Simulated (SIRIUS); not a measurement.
## Si: 7 runs along one coordinate

System: Si (I4/mmm, 1 atom in the cell).
Method: Kohn-Sham DFT of a periodic cell, PBEsol, dojo-sr-pbesol-0.4.1-standard, no spin polarisation (SIRIUS 7.12.0).

The 7 runs differ only in the geometry, by an even scaling of the cell at fixed fractional positions. The structure derives from a Materials Project entry.

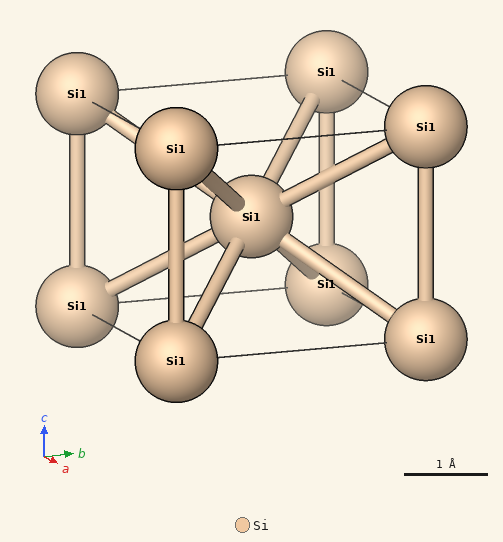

Figure 1. The structure of run 4 (ball-and-stick view of the cell 2 times as large as that of the calculation, set on its symmetry axes, seen slightly off an axis; atoms are numbered from 1 in the order of the input). An atom can appear more than once, as a periodic image.

### Input of run 4
```
{
  "control": {
    "processing_unit": "cpu",
    "verbosity": 2,
    "num_bands_to_print": 8,
    "print_forces": true,
    "print_stress": true
  },
  "parameters": {
    "electronic_structure_method": "pseudopotential",
    "xc_functionals": ["XC_GGA_X_PBE_SOL", "XC_GGA_C_PBE_SOL"],
    "gk_cutoff": 6.0,
    "pw_cutoff": 12.0,
    "ngridk": [13, 13, 13],
    "shiftk": [0, 0, 0],
    "smearing": "fermi_dirac",
    "smearing_width": 0.0018374661,
    "num_bands": 8,
    "num_mag_dims": 0,
    "num_dft_iter": 100,
    "energy_tol": 1e-08,
    "density_tol": 1e-06
  },
  "iterative_solver": {
    "type": "davidson",
    "min_tolerance": 1e-10
  },
  "mixer": {
    "type": "anderson",
    "beta": 0.7,
    "max_history": 8
  },
  "settings": {
    "tol_ne": 1e-10,
    "pseudo_grid_cutoff": 6.5
  },
  "unit_cell": {
    "lattice_vectors": [
      [-3.074423645765, 3.074423645765, 2.495061810668],
      [3.074423645765, -3.074423645765, 2.495061810668],
      [3.074423645765, 3.074423645765, -2.495061810668]
    ],
    "atom_coordinate_units": "lattice",
    "atom_types": ["Si"],
    "atom_files": {
      "Si": "Si.json"
    },
    "atoms": {
      "Si": [
        [0.0, 0.0, 0.0]
      ]
    }
  }
}
```

Command:
```bash
upf_to_json Si.upf
OMP_NUM_THREADS=1 sirius.scf --input=sirius.json --output=out.json --task=0
```

Run 3 differs from it as follows:
```diff
-      [-3.074423645765, 3.074423645765, 2.495061810668],
-      [3.074423645765, -3.074423645765, 2.495061810668],
-      [3.074423645765, 3.074423645765, -2.495061810668]
+      [-3.053789308202, 3.053789308202, 2.478315924758],
+      [3.053789308202, -3.053789308202, 2.478315924758],
+      [3.053789308202, 3.053789308202, -2.478315924758]
```

### Results, with one run withheld

| run | volume per atom (Å³) | free energy per atom, from the lowest run given (meV) | pressure (GPa) |
| --- | --- | --- | --- |
| 1 | 13.140 | 22.85 | 8.13 |
| 2 | 13.420 | 10.98 | 5.44 |
| 3 | 13.699 | ? | ? |
| 4 | 13.979 | 0.00 | 0.88 |
| 5 | 14.258 | 0.13 | −1.08 |
| 6 | 14.538 | 3.42 | −2.75 |
| 7 | 14.818 | 9.43 | −4.22 |

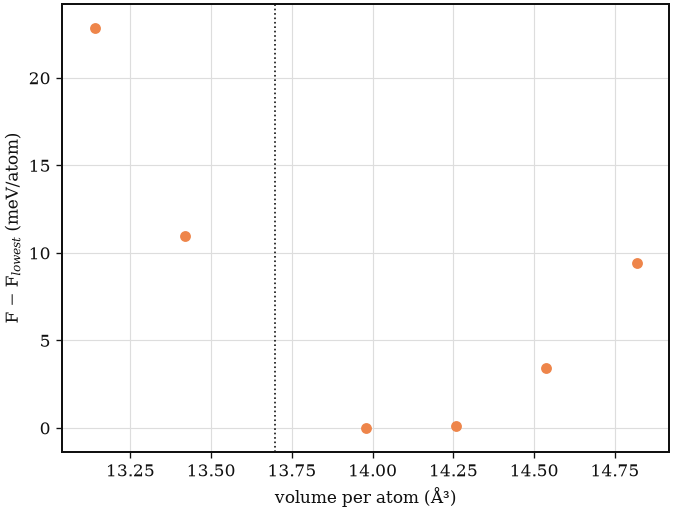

Figure 2. Free energy per atom of the runs given; the dotted line marks run 3.

Estimate the energy of run 3 from the others.

A cubic polynomial in V^(−2/3) (the Birch–Murnaghan form), fitted to the 6 runs given, misses them by at most 0.05 meV per atom. With x = V^(−2/3) − 0.17212 Å⁻², it reads F = −0.083896 + 569.64 x + 3.2989e+05 x² + 7.5585e+05 x³ (meV per atom). At run 3 it gives 3.52 meV per atom, and the run itself gives 3.50. The slope of the fit gives a pressure −dF/dV of 3.08 GPa there, and the run prints 3.07 GPa. The fit has its minimum at 14.110 Å³ per atom, where V d²F/dV² gives 97.1 GPa. Cell shape and fractional positions are held, so this is the stiffness under even scaling; the relaxed bulk modulus wasn't computed.

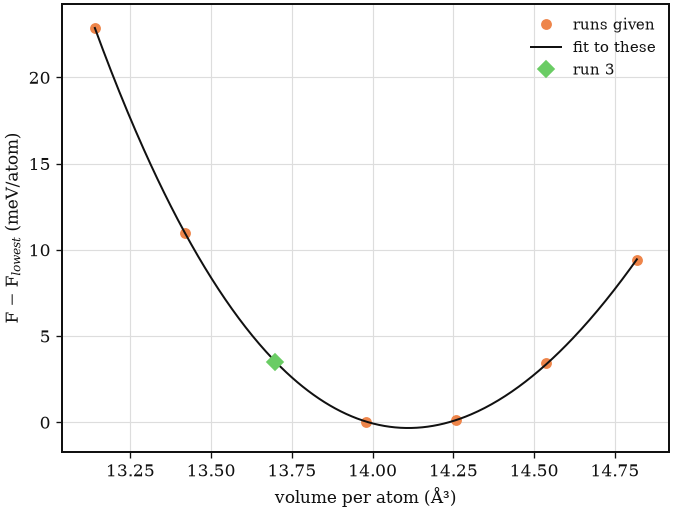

Figure 3. The fit and the withheld run.

### Some lines of the output (run 3)
```
[...]
[find] Total energy                   :      -4.21784670 (Ha),      -8.43569339 (Ry)
[find] Free energy (E-TS)             :      -4.21802531 (Ha),      -8.43605063 (Ry)
[find] Efermi                         :       0.41775149
[find] Total energy                   :      -4.21784675 (Ha),      -8.43569350 (Ry)
[find] Free energy (E-TS)             :      -4.21802536 (Ha),      -8.43605073 (Ry)
[find] Efermi                         :       0.41775143
[find] Total energy                   :      -4.21784676 (Ha),      -8.43569352 (Ry)
[find] Free energy (E-TS)             :      -4.21802538 (Ha),      -8.43605075 (Ry)
[find] Efermi                         :       0.41775121
[find] Total energy                   :      -4.21784676 (Ha),      -8.43569353 (Ry)
[find] Free energy (E-TS)             :      -4.21802538 (Ha),      -8.43605076 (Ry)
[find] Efermi                         :       0.41775104
[find] Total energy                   :      -4.21784677 (Ha),      -8.43569353 (Ry)
[find] Efermi                         :       0.41775114
```

Run times: 7 timed runs behind this (PBEsol single point) took 6.7 to 7 s of wall time each (median 6.8 s), on one thread of AMD EPYC 9R45 (Zen 5). The hosts were shared, so the times are rough.
